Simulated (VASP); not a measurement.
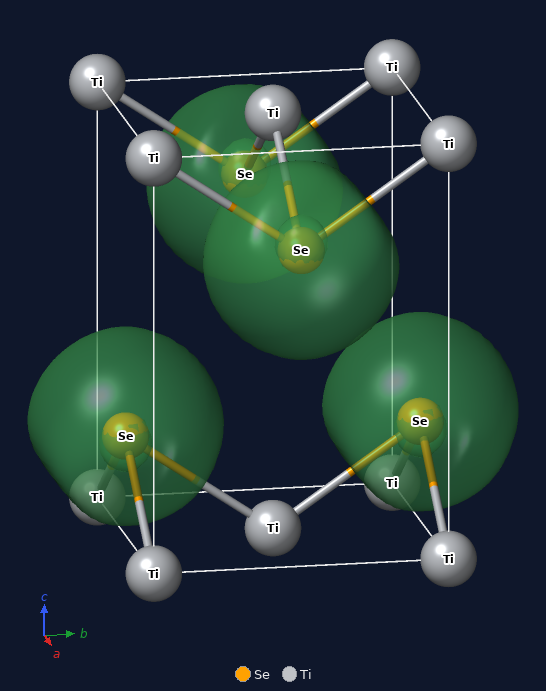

The picture shows: TiSe. Isosurface of the electron localisation function at 0.65 (green), seen slightly off an axis. Only the valence region is drawn (cores and ρ < 0.01 e/Å³ removed). Sticks mark near contacts.

Space group P4/nmm; a cell that goes back to a database of computed crystals (as listed there, or changed since), not necessarily the ambient phase; not relaxed (largest force 0.3 eV/Å); computed pressure about −3 GPa in this cell.

All numbers below come from Kohn-Sham DFT of a periodic cell, PBEsol, VASP PAW PBE potentials, materialsproject in VASP.

Where are the electrons localised?

Answer. The ELF exceeds this value in two regions wrapped around Se (the valence shell of each), counted in one cell of 4 atoms. Regions shared between cells count once. Along the contacts the grid gives the following. Ti–Se (2.53 Å): the ELF is about 0.45 at the midpoint.

Timing: the PBEsol single point behind this (4 atoms in its input) took 32 s of wall time on one MPI rank of Intel Xeon 6975P-C (Granite Rapids). Command: `mpirun -np 1 vasp_std > vasp.out`. The host was shared, so the time is rough.
